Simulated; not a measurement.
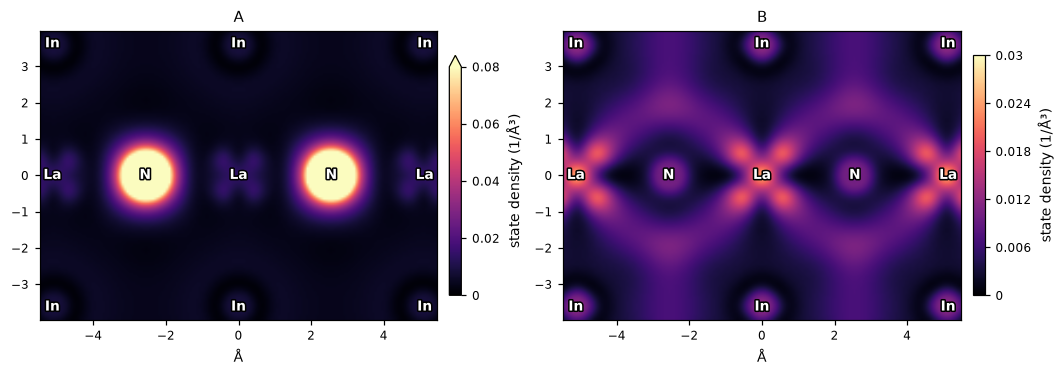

La₃InN: densities of the states in two energy windows, on the (11̄0) plane of the conventional cell.

Space group Pm-3m.

Method: DFT r2SCAN, scalar-relativistic, plane waves, PAW.

In a PAW calculation such maps are meaningful between the atoms, not at the nuclei.

> Match the panels to the energy ranges (zero at the Fermi level): −3.0 to −1.5 eV and −0.25 to +0.25 eV.

Panel A: −3.0 to −1.5 eV, the middle third of the occupied valence band, mainly N 2p (40 %), La 5d (30 %) and In 5p (15 %).
Panel B: −0.25 to +0.25 eV, the states at the Fermi level, mainly La 5d (80 %) and La 4f (10 %) (semilocal functionals place f levels too near the Fermi level).
The characters are Löwdin shares on a minimal set of atomic orbitals.

Run time: 13 s on 2 threads of Arm Neoverse N1, on a shared host, peak memory 0.71 GiB.
